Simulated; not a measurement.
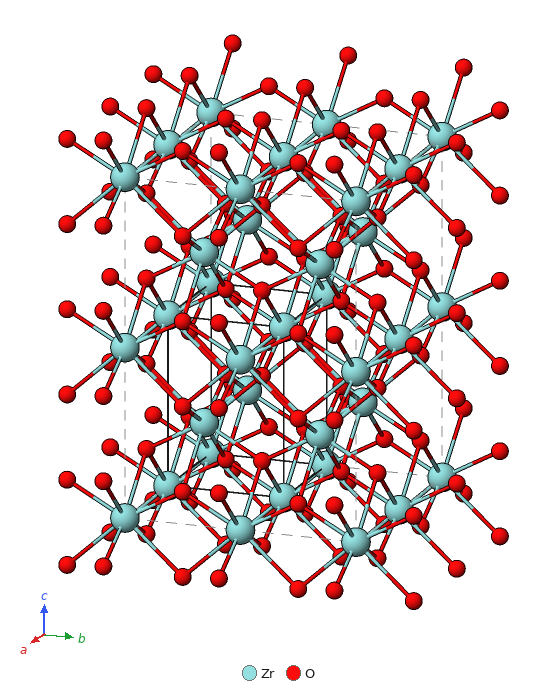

Drawn in the ball-and-stick manner and seen from a general direction. The solid box is one conventional unit cell, and 2×2×2 cells are shown. Some neighbours outside the box are added.

- The solid is ZrO₂.
- The structure has P4_2/nmc (No. 137) symmetry and a primitive tetragonal lattice.
- It has 6 atoms to the cell (2 Zr, 4 O).
- Each Zr atom is coordinated by eight O in a distorted cubic arrangement. The neighbours of O are four Zr in a distorted tetrahedral arrangement. Not all metal-metal contacts are counted.
- The bonds build a three-dimensional framework.

Starting structure: a structure as deposited in the Crystallography Open Database. The cell was then strained or its atoms displaced on purpose. The atoms were relaxed in a fixed cell with DFT, PBE, plane-wave PAW, scalar-relativistic, frozen cores.

At this level of theory the cell isn't at rest (stretched, at -5 GPa), so its distances can differ from those at equilibrium, the more so the softer the solid.

Run time: the run behind this (6 atoms in its input) took 79 s on one thread of Intel Xeon at 2.5 GHz (Skylake/Cascade Lake), with a peak memory of 0.44 GiB. The host was shared, and the program was a development build.
